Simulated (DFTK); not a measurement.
# HfN (Fm-3m) in DFTK: band structure with PBEsol

Aim: the band structure of HfN with PBEsol.

Program: DFTK 0.8.2. These are calculated values, not measurements. Logs are shortened: lines on timing, memory, paths and dates and some standing lists are left out, and cuts for length are marked.

## (1) The crystal as given

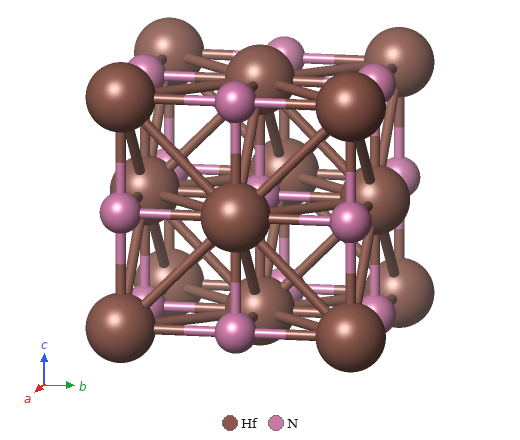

The structure, seen slightly off an axis (hafnium brown, nitrogen pink).

## (2) Band structure, PBEsol

run.jl reads:

```julia
using DFTK
using PseudoPotentialData
using Unitful, UnitfulAtomic
using LinearAlgebra, Printf
include("save.jl")
disable_threading()

lines     = readlines("POSCAR")
lattice   = austrip(1u"Å") * parse(Float64, lines[2]) * hcat([parse.(Float64, split(l)) for l in lines[3:5]]...)
symbols   = vcat([fill(Symbol(s), parse(Int, n)) for (s, n) in zip(split(lines[6]), split(lines[7]))]...)
positions = [parse.(Float64, split(l)[1:3]) for l in lines[9:8+length(symbols)]]
pseudopotentials = PseudoFamily("cp2k.nc.sr.pbe.v0_1.semicore.gth")
elements = Dict(s => ElementPsp(s, pseudopotentials) for s in unique(symbols))
atoms    = [elements[s] for s in symbols]

build_model(lattice, positions; symmetries=true) =
    model_DFT(lattice, atoms, positions;
              functionals=PBEsol(),
              temperature=austrip(0.05u"eV"),
              smearing=Smearing.FermiDirac(),
              symmetries)
Ecut  = 82.0  # hartree
kgrid = [9, 9, 9]
tol   = 1e-6
to_GPa = ustrip(uconvert(u"GPa", 1u"hartree/bohr^3"))

model = build_model(lattice, positions)
basis = PlaneWaveBasis(model; Ecut, kgrid)
display(basis)
scfres = self_consistent_field(basis;
                               tol,
                               nbandsalg=AdaptiveBands(model; n_bands_converge=13))
display(scfres.energies)
@printf "Fermi level: %.6f eV\n" ustrip(auconvert(u"eV", something(scfres.εF, NaN)))
forces = compute_forces_cart(scfres)
println("Forces (eV/Å)")
for (s, f) in zip(symbols, forces)
    @printf "%-3s %12.6f %12.6f %12.6f\n" s ustrip.(auconvert.(u"eV/Å", f))...
end
stress = compute_stresses_cart(scfres)
println("Stress (GPa)")
display(round.(stress * to_GPa; digits=4))
println("Levels at the first k-point (eV): ", round.(ustrip.(auconvert.(u"eV", scfres.eigenvalues[1][1:scfres.n_bands_converge])); digits=4))
save_scf!(scfres; forces, stress)

points = Dict("G" => [0.0, 0.0, 0.0], "K" => [0.375, 0.375, 0.75], "L" => [0.5, 0.5, 0.5], "U" => [0.625, 0.25, 0.625], "W" => [0.5, 0.25, 0.75], "X" => [0.5, 0.0, 0.5])
segments = [("G", "X", 7), ("X", "W", 4), ("W", "K", 3), ("K", "G", 7), ("G", "L", 6), ("L", "U", 4), ("U", "W", 3), ("W", "L", 5), ("L", "K", 4), ("U", "X", 3)]
kcoords = vcat([[points[a] + t * (points[b] - points[a]) for t in range(0, 1, n)] for (a, b, n) in segments]...)
bands = compute_bands(scfres, ExplicitKpoints(kcoords); n_bands=15, tol=1e-5)
for (k, ε) in zip(bands.basis.kpoints, bands.eigenvalues)
    @printf "%d %8.4f %8.4f %8.4f " k.spin k.coordinate...
    println(join([@sprintf("%9.4f", e) for e in ustrip.(auconvert.(u"eV", ε .- scfres.εF))]))
end
results["band_energies"] = rows(bands.eigenvalues); results["band_kpoints"] = rows(kcoords)
```

POSCAR reads:

```
HfN
1.0
    0.0000000000      2.2560000000      2.2560000000
    2.2560000000      0.0000000000      2.2560000000
    2.2560000000      2.2560000000      0.0000000000
Hf N
1 1
Direct
    0.0000000000      0.0000000000      0.0000000000
    0.5000000000      0.5000000000      0.5000000000
```

Potentials or basis: cp2k.nc.sr.pbe.v0_1.semicore.gth (PBE, GTH).

Run with:

```sh
> julia --threads=1 run.jl  # save.jl only writes the numbers to a file and isn't shown; printed stress counts tension as positive; times include loading and compiling
```

Standard output:

```text
PlaneWaveBasis discretization:

    Ecut                 : 82.0 Ha
    fft_size             : (54, 54, 54), 157464 total points
    kgrid                : MonkhorstPack([9, 9, 9])
    num.   red. kpoints  : 729
    num. irred. kpoints  : 35

    Discretized Model(gga_x_pbe_sol+gga_c_pbe_sol, 3D):
        lattice (in Bohr)    : [0         , 4.26322   , 4.26322   ]
                               [4.26322   , 0         , 4.26322   ]
                               [4.26322   , 4.26322   , 0         ]
        unit cell volume     : 154.97 Bohr³

        atoms                : HfN
        pseudopot. family    : PseudoFamily("cp2k.nc.sr.pbe.v0_1.semicore.gth")

        num. electrons       : 17
        spin polarization    : none
        temperature          : 0.0018375 Ha
        smearing             : DFTK.Smearing.FermiDirac()

        terms                : Kinetic()
                               AtomicLocal()
                               AtomicNonlocal()
                               Ewald(nothing)
                               PspCorrection()
                               Hartree()
                               Xc(gga_x_pbe_sol, gga_c_pbe_sol)
                               Entropy()
n     Energy            log10(ΔE)   log10(Δρ)   Diag   Δtime
---   ---------------   ---------   ---------   ----   ------
  1   -57.97086059257                    0.11    4.9    12.3s
  2   -59.04607031297        0.03       -0.15    2.9    8.94s
  3   -59.28012132408       -0.63       -0.78    4.6    10.8s
  4   -59.28706925553       -2.16       -1.18    2.6    8.28s
  5   -59.28838927607       -2.88       -1.57    3.0    7.85s
  6   -59.28839972246       -4.98       -1.65    2.1    7.69s
  7   -59.28865401942       -3.59       -3.14    1.9    6.63s
  8   -59.28866049611       -5.19       -3.48    4.0    9.48s
  9   -59.28866049737       -8.90       -3.64    2.0    6.87s
 10   -59.28866051109       -7.86       -3.85    2.0    7.11s
 11   -59.28866051973       -8.06       -4.67    2.0    6.03s
 12   -59.28866052026       -9.28       -5.64    2.3    7.53s
 13   -59.28866052026      -11.38       -6.07    2.9    7.48s
Energy breakdown (in Ha):
    Kinetic             23.3864885
    AtomicLocal         -22.6014052
    AtomicNonlocal      -10.1182516
    Ewald               -53.1059377
    PspCorrection       5.0970252
    Hartree             6.6728031
    Xc                  -8.6191319
    Entropy             -0.0002509

    total               -59.288660520260
Fermi level: 10.536800 eV
Forces (eV/Å)
Hf      0.000000     0.000000    -0.000000
N       0.000000    -0.000000     0.000000
Stress (GPa)
3×3 StaticArraysCore.SMatrix{3, 3, Float64, 9} with indices SOneTo(3)×SOneTo(3):
  6.0032   0.0     -0.0
 -0.0      6.0032  -0.0
  0.0     -0.0      6.0032
Levels at the first k-point (eV): [-50.5253, -20.2938, -20.2938, -20.2938, -6.9068, 7.4936, 7.4936, 7.4936, 10.2292, 10.2292, 10.2292, 12.3903, 12.5697]
1   0.0000   0.0000   0.0000  -61.0621 -30.8306 -30.8306 -30.8306 -17.4436  -3.0432  -3.0432  -3.0432  -0.3076  -0.3076  -0.3076   1.8535   2.0329   2.0329   9.1162
1   0.0833   0.0000   0.0833  -61.0560 -30.9005 -30.8522 -30.8522 -17.2344  -4.1996  -3.3013  -3.3013  -0.6839   0.3108   0.3108   2.0590   2.1510   3.5090   9.8443
1   0.1667   0.0000   0.1667  -61.0397 -31.0782 -30.9110 -30.9110 -16.7321  -5.8654  -3.6730  -3.6730  -1.5329   1.6942   1.6942   2.4890   2.5163   6.1949  11.7311
1   0.2500   0.0000   0.2500  -61.0173 -31.2940 -30.9907 -30.9907 -16.2693  -6.7769  -3.8539  -3.8539  -2.4414   2.9935   3.2494   3.3089   3.3089   8.4279  14.2961
1   0.3333   0.0000   0.3333  -60.9952 -31.4828 -31.0698 -31.0698 -16.1442  -6.6272  -3.8402  -3.8402  -3.1813   3.5612   4.2019   4.7105   4.7105   9.2734  12.3501
1   0.4167   0.0000   0.4167  -60.9789 -31.6061 -31.1274 -31.1274 -16.2685  -5.8374  -3.7391  -3.7391  -3.6522   4.0297   5.2044   5.5064   5.5064   8.7141   9.8043
[... 38 lines left out ...]
1   0.5625   0.1250   0.5625  -60.9730 -31.6118 -31.2185 -31.1266 -16.1847  -5.4148  -4.9901  -4.1086  -2.5159   4.9974   5.0931   5.4115   6.1287   8.0977   9.6907
1   0.5000   0.0000   0.5000  -60.9730 -31.6483 -31.1484 -31.1484 -16.3524  -5.3740  -3.8130  -3.6845  -3.6845   4.2154   5.7164   5.7164   5.7218   8.0671   8.9740
```

It took 2.8 min on 1 thread of Intel Xeon Platinum 8488C (Sapphire Rapids), shared host; peak memory 2.1 GiB.

What came out:

- Free energy: -1613.3266 eV
- Pressure: -6.0 GPa
- Band gap on the k mesh: none (metal or under the smearing width)

Levels at the corners of the path, in eV from the Fermi level:
```tsv
point	band 7	band 8	band 9	band 10	band 11	band 12
Γ	-3.04	-3.04	-0.31	-0.31	-0.31	1.85
X	-3.81	-3.68	-3.68	4.22	5.72	5.72
W	-5.44	-5.44	1.15	1.15	5.69	5.73
K	-5.49	-4.94	-0.85	3.96	4.58	6.17
Γ	-3.04	-3.04	-0.31	-0.31	-0.31	1.85
L	-6.16	-6.16	3.39	3.84	3.84	4.28
U	-5.49	-4.94	-0.85	3.96	4.58	6.17
W	-5.44	-5.44	1.15	1.15	5.69	5.73
L	-6.16	-6.16	3.39	3.84	3.84	4.28
K	-5.49	-4.94	-0.85	3.96	4.58	6.17
U	-5.49	-4.94	-0.85	3.96	4.58	6.17
X	-3.81	-3.68	-3.68	4.22	5.72	5.72
```

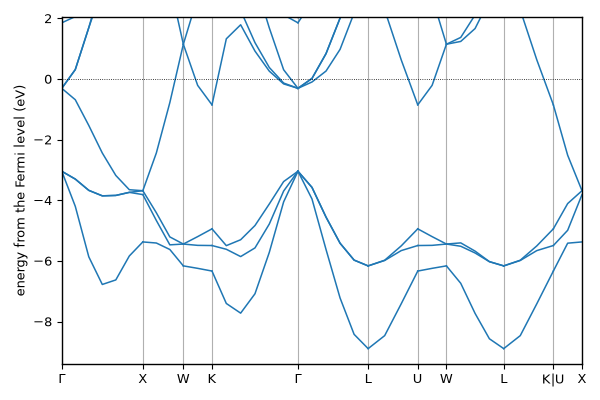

Bands along the path. Deeper bands lie below the picture.

Caveat: GTH potentials come without recommended cutoffs, and this one wasn't checked for convergence; the potentials were made for another functional, which shifts forces and pressure; spin-orbit coupling is left out, which moves the levels of the heavy elements.
